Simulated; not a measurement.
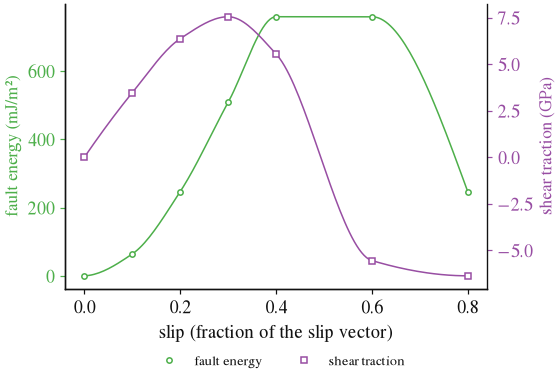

Calculation: rigid slide of a crystal across a plane by tilting cell vector c, one fault a cell, unrelaxed, by plane-wave density functional theory with PAW datasets, free energies less that of the undisturbed cell; scalar-relativistic. Level: r2SCAN, no spin polarisation.

- wave cutoff: 500 eV
- k mesh: 7×3×3
- occupations: Gaussian
- smearing width: 0.05 eV
- k shift: (0, 0, 0) (mesh steps)
- start: relaxed
- height of the cut: 0 (fraction of cell vector c)
- slip vector: (1, 0) (multiples of cell vectors a and b)

The given structure:
```yaml
crystal:
  lattice:
    - [0.00000, -3.64972, 0.00000]
    - [-3.99183, 0.00000, -9.16784]
    - [10.37013, 0.00000, -0.00398]
  atoms:
    - { symbol: Zr, position: [0.25000, 0.34922, 0.31699] }
    - { symbol: Zr, position: [0.25000, 0.34922, 0.81699] }
    - { symbol: Zr, position: [0.75000, 0.65078, 0.68301] }
    - { symbol: Zr, position: [0.75000, 0.65078, 0.18301] }
    - { symbol: S, position: [0.25000, 0.82232, 0.84831] }
    - { symbol: S, position: [0.25000, 0.82232, 0.34831] }
    - { symbol: S, position: [0.75000, 0.17768, 0.15169] }
    - { symbol: S, position: [0.75000, 0.17768, 0.65169] }
    - { symbol: S, position: [0.75000, 0.55277, 0.39527] }
    - { symbol: S, position: [0.75000, 0.55277, 0.89527] }
    - { symbol: S, position: [0.25000, 0.44723, 0.60473] }
    - { symbol: S, position: [0.25000, 0.44723, 0.10473] }
    - { symbol: S, position: [0.75000, 0.17831, 0.35124] }
    - { symbol: S, position: [0.75000, 0.17831, 0.85124] }
    - { symbol: S, position: [0.25000, 0.82169, 0.64876] }
    - { symbol: S, position: [0.25000, 0.82169, 0.14876] }
```

Figure. Fault energy and shear traction against slip for ZrS₃, space group P2_1/m (No. 11).

The points at slip 0.6 and 0.8 follow from computed ones by symmetry.

The highest fault energy among the points, a lower bound to the barrier to rigid slip along this vector, is 759 mJ/m² at slip 0.4; no local minimum, hence no metastable fault, shows among the points. The shear traction goes from 0.00 GPa at slip 0.0 to −6.37 GPa at 0.8, not monotonically, with a high of 7.55 GPa at 0.3.

Keep in mind: odd k mesh can miss points on the zone edge.

Time and hardware: 5 of the runs behind this (r2SCAN single point; inputs of 16 atoms) took 62 s to 2 min of wall time each (median 1.9 min), on 2 threads of Intel Xeon at 2.5 GHz (Skylake/Cascade Lake). Launch command: `dft run input.yaml --threads 2 --pin off --max-ram 5120MiB --backend cpu --events-out ev --progress --plain --runs-dir out`. The hosts were shared, so the times are rough. The program was a development build.
